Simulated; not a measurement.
One cell, run at 7 values of the plane-wave cutoff (density cutoff scaled with it).
System: F (C2/c, 4 atoms in the cell).
Method: DFT PBE, scalar-relativistic, plane waves, PAW; 10×10×4 k-mesh, Gaussian smearing of 0.02 eV.
ΔE is the free energy less its value at the largest setting, 600 eV.
Dashed lines or grey bands mark the tolerance: 1 meV/atom.
The atoms sit off their equilibrium sites.
Values: 200 eV, 250 eV, 300 eV, 350 eV, 420 eV, 500 eV and 600 eV.

How do the results converge (to 1 meV/atom)?

The free energy at the last setting but one, 500 eV, is still more than 1 meV/atom from the largest setting's value, so the scan doesn't show it converged. It is off by 11000 meV/atom at 200 eV, 130 meV/atom at 350 eV and 2.2 meV/atom at 500 eV (always above it). The smaller bases give higher energies, which fall towards the limit as the basis grows.

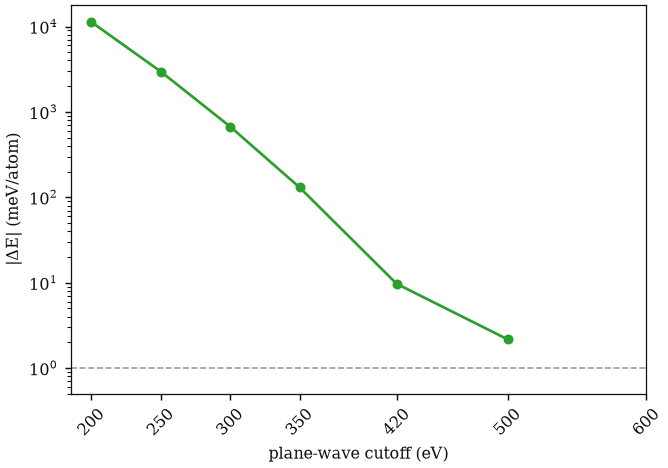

Timing: 7 timed runs behind this (PBE single point; inputs of 4 atoms) needed 1.2 to 4.2 s of wall time each (median 1.9 s), on 2 threads (processor not recorded). The program was a development build.
